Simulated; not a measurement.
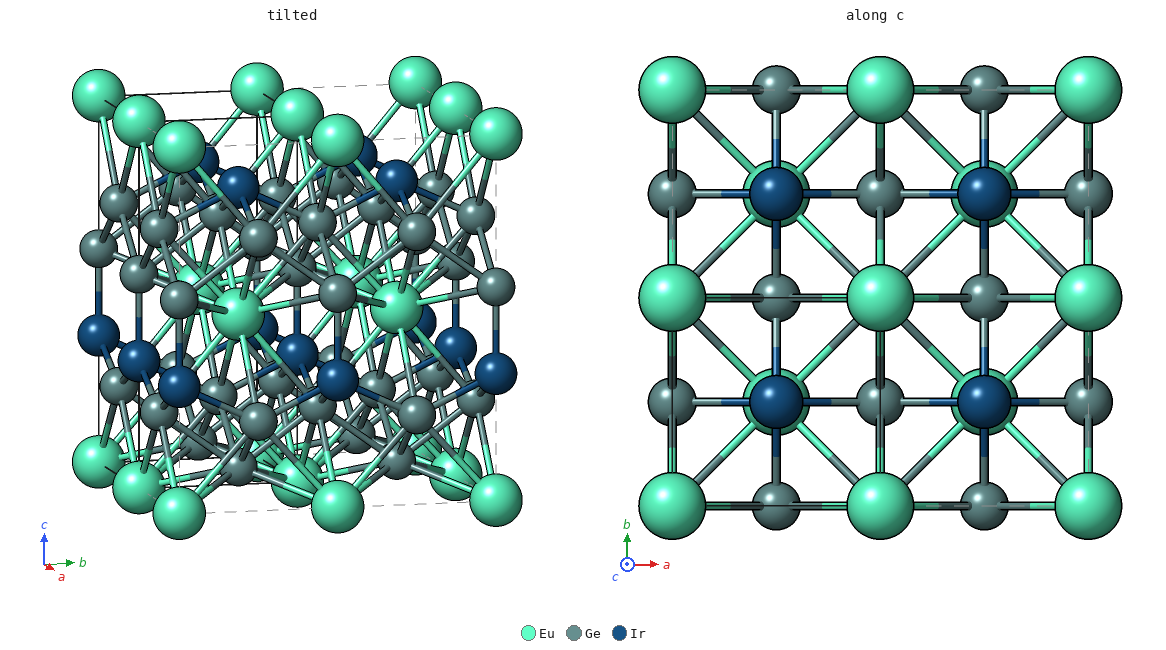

The crystal in a ball-and-stick representation, seen slightly off an axis and along the c axis. Shown are 2×2×1 repeats of the conventional unit cell, one of them outlined in solid lines.

Describe the arrangement of the atoms.

Chemical formula EuGe3Ir. Its lattice is body-centred tetragonal, its space group I4mm (No. 107). The cell comprises 2 formula units: 2 Eu, 6 Ge, 2 Ir. Counting contacts within bonding distance, the coordination numbers are Eu 12, Ge 8 to 9 (mean 8.3) and Ir 5.

The model was built from a structure listed in the Materials Project. It was relaxed at fixed volume with DFT PBE, scalar-relativistic, plane waves, PAW.

Timing: a run of the PBE fixed-volume relaxation behind this (5 atoms in its input) took 2.9 min of wall time on 4 threads of Arm Neoverse V2, with a peak memory of 1.1 GiB. The host was shared, and the program was a development build.
